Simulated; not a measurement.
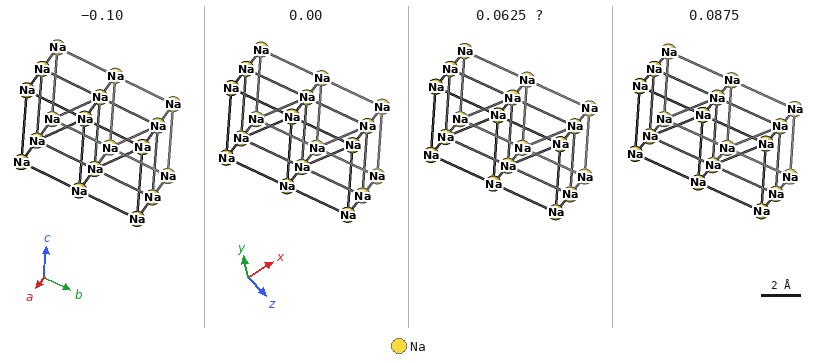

Solid Na (Im-3m): the cell is strained in shear in the xz plane, with the atoms kept at their fractional coordinates. x, y and z are the Cartesian axes of the input. The picture is a ball-and-stick view of the cell of the calculation, repeated 2 × 2 × 1 with one cell outlined, seen slightly off an axis.

These are results of DFT PBE, scalar-relativistic, plane waves, PAW, not measurements. Settings: plane-wave cutoff 420 eV; k-point mesh 16 × 16 × 16; occupations gaussian; smearing width 0.15 eV; no spin polarisation. Energies (free energies at the smearing named) are counted from the cell as listed in its source, which wasn't relaxed.

```tsv
engineering shear strain	E − E(ref) (meV/atom)
−0.1000	7.35
−0.0500	1.82
0.0000	0.00
0.0125	0.11
0.0250	0.45
0.0375	1.02
0.0625	?
0.0750	4.12
0.0875	5.62
```

**One row is withheld. What is its energy?**

A straight line between the two neighbours gives 3.09 meV/atom. A cubic through the four nearest rows (0.0250, 0.0375, 0.0750, 0.0875) gives, with Lagrange weights, (−0.2000)(0.45) + (0.5000)(1.02) + (1.0000)(4.12) + (−0.3000)(5.62) = 2.85 meV/atom. The calculation gives 2.85 meV/atom, so the cubic is right to the digits shown and the straight line 0.24 meV/atom too high, as the curve bends upwards here.

The whole profile:

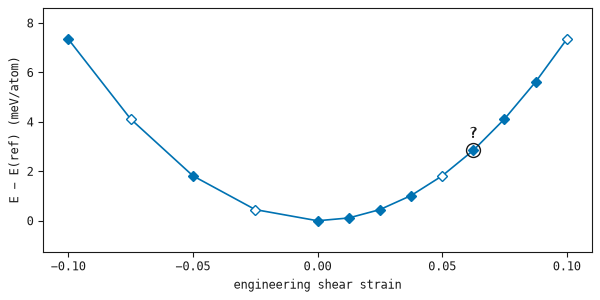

Run times: 9 of the runs behind this (PBE single point) took 2 to 9.9 s of wall time each (median 6.3 s), on one thread of virtual AMD Turin (Zen 5). Launch command: `dft run input.yaml --threads 1 --pin off --max-ram 2560MiB --backend cpu --events-out ev --progress --plain --runs-dir out`. The hosts were shared, and the program was a development build.
